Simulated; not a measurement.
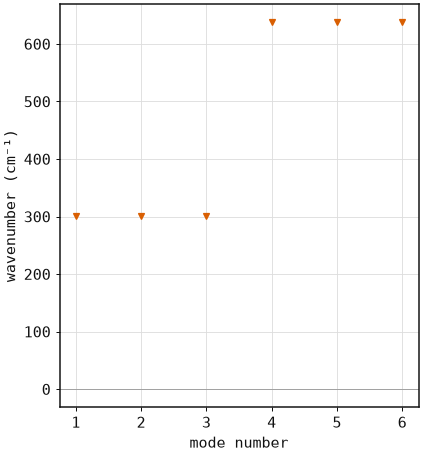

Caption: Zone-centre optical phonon frequencies (the three acoustic modes are left out) for HfO₂, space group Fm-3m (No. 225).

No frequency is imaginary, so the structure is stable to these displacements (zone-boundary modes weren't tested here). The highest mode lies at 638.0 cm⁻¹ (without the field of polar modes). The optical modes lie at 300.1 (×3), 638.0 (×3) cm⁻¹.

How it was computed, with an electronic-structure code: harmonic phonon frequencies at the zone centre with atoms at rest in the given cell, without the long-range term of polar modes, the three translations left out, imaginary frequencies are negative; plane waves with PAW datasets, Γ-centred k mesh. Level: PBE, no spin polarisation.

- wave cutoff: 420 eV
- k mesh: 8×8×8
- occupations: fixed
- pressure: 25 GPa
- phonon method: linear response

Starting cell:
```cif
data_structure
_symmetry_space_group_name_H-M 'P 1'
_symmetry_Int_Tables_number 1
_cell_length_a 3.5038
_cell_length_b 3.5038
_cell_length_c 3.5038
_cell_angle_alpha 60.000
_cell_angle_beta 60.000
_cell_angle_gamma 60.000
_cell_volume 30.42
loop_
_atom_site_label
_atom_site_type_symbol
_atom_site_fract_x
_atom_site_fract_y
_atom_site_fract_z
_atom_site_occupancy
Hf1 Hf 0.00000 0.00000 0.00000 1
O1 O 0.25000 0.25000 0.25000 1
O2 O 0.75000 0.75000 0.75000 1
```

The PBE phonon run behind this took 38 s of wall time on one thread of Arm Neoverse V2, with a peak memory of 0.56 GiB. Launch command: `dft run input.yaml --threads 1 --pin off --max-ram 3072MiB --backend cpu --events-out ev --progress --plain --runs-dir out`. The host was shared, and the program was a development build.
